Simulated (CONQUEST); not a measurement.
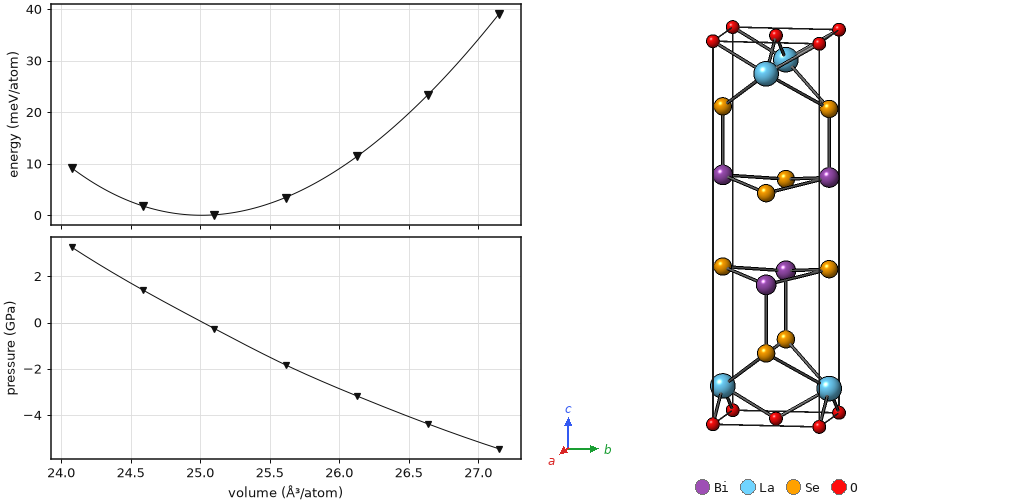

Energy and pressure against volume for LaBiSe₂O, space group P4/nmm (No. 129). The conventional cell is drawn beside the plot.

A third-order Birch–Murnaghan fit gives V0 = 25.01 Å³/atom, B0 = 79 GPa and B′ = 4.3. The energy is 9.14 meV/atom at volume 24.08 Å³/atom and 39.11 meV/atom at 27.15 Å³/atom; the lowest computed point is at volume 25.10 Å³/atom (0.08 meV/atom), and no other minimum shows. The pressure falls from 3.25 GPa at volume 24.08 Å³/atom to −5.46 GPa at 27.15 Å³/atom, and changes sign near 25.02 Å³/atom.

Calculation (CONQUEST 1.3): DFT in numerical atomic orbitals with pseudopotentials, no spin polarisation; energies at scaled volumes of the given cell, shape and fractions fixed, counted from the fit's minimum, third-order Birch-Murnaghan fit. Level: PBEsol.

k mesh 7×7×2; occupations Fermi–Dirac; smearing width 0.05 eV; potentials PseudoDojo NC PBEsol; program settings basis DZP, grid points 48,48,160.

Cell as given: a = 4.154 Å, b = 4.154 Å, c = 14.844 Å, α = 90.00°, β = 90.00°, γ = 90.00°; 10 atoms.

Caveats: spin-orbit coupling left out, heavy elements; the atomic fractions, and in a volume scan the shape, are frozen while scaling, which makes layered, chain and framework solids too stiff.

Time and hardware: the PBEsol equation of state behind this took 38 min of wall time on one thread of AMD EPYC 9R14 (Zen 4). The host was shared with other jobs.
